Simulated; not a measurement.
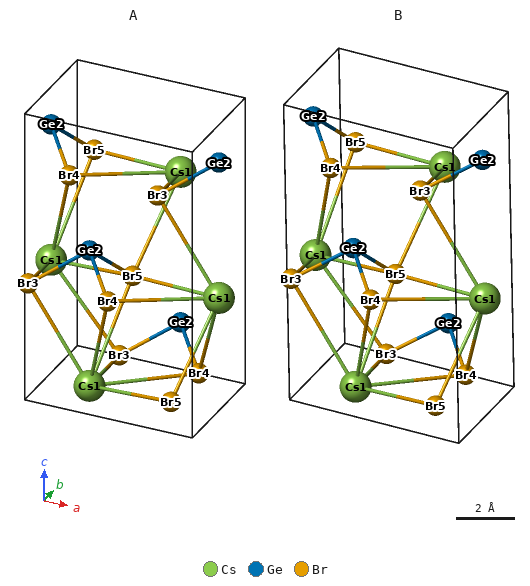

Two geometries of a crystal of CsGeBr3 (built on the database structure type) at its r2SCAN-relaxed geometry: one is the relaxed structure, the other was perturbed away from it. A ball-and-stick model of the conventional cell (3 times the calculation's cell), seen slightly off an axis. Lengths and directions refer to the drawn axes.

The calculation used DFT, r2SCAN, plane waves, PAW. Set-up: plane-wave cutoff 500 eV; k-point mesh 4 × 4 × 4; occupations fixed; no spin polarisation.

> Which one is perturbed?

Structure B is the perturbed one. The cell is strained by 0.0 % along [2 1 1] and +4.5 % across it (volume +9.1 %). The atoms were relaxed with r2SCAN under that strain, and this is a single point on that geometry. It costs 11.5 meV per atom. The pressure goes from 0.0 to −0.7 GPa. The principal stresses (compression positive) are −0.2 GPa along [2 1 1] and −0.9 GPa across it. The forces stay under 0.01 eV/Å. Near-neighbour distances before and after: Br–Cs 4.141 → 4.191 to 4.360 Å, Br–Cs 3.983 → 4.071 to 4.161 Å, Br–Cs 4.060 → 4.209 Å, Br–Ge 2.532 → 2.518 to 2.532 Å. The space group (tolerance 0.01 Å) goes from R3m (No. 160) to Cm (No. 8).

Run times: of two timed runs behind this (r2SCAN single point; inputs of 5 atoms), the shorter needed 4 s of wall time and the longer 4.1 s, on 4 threads of AMD EPYC 9R45 (Zen 5). Launch command: `dft run input.yaml --threads 4 --pin off --max-ram 4608MiB --backend cpu --events-out ev --progress --plain --runs-dir out`. The hosts were shared, so the times are rough. The program was a development build.
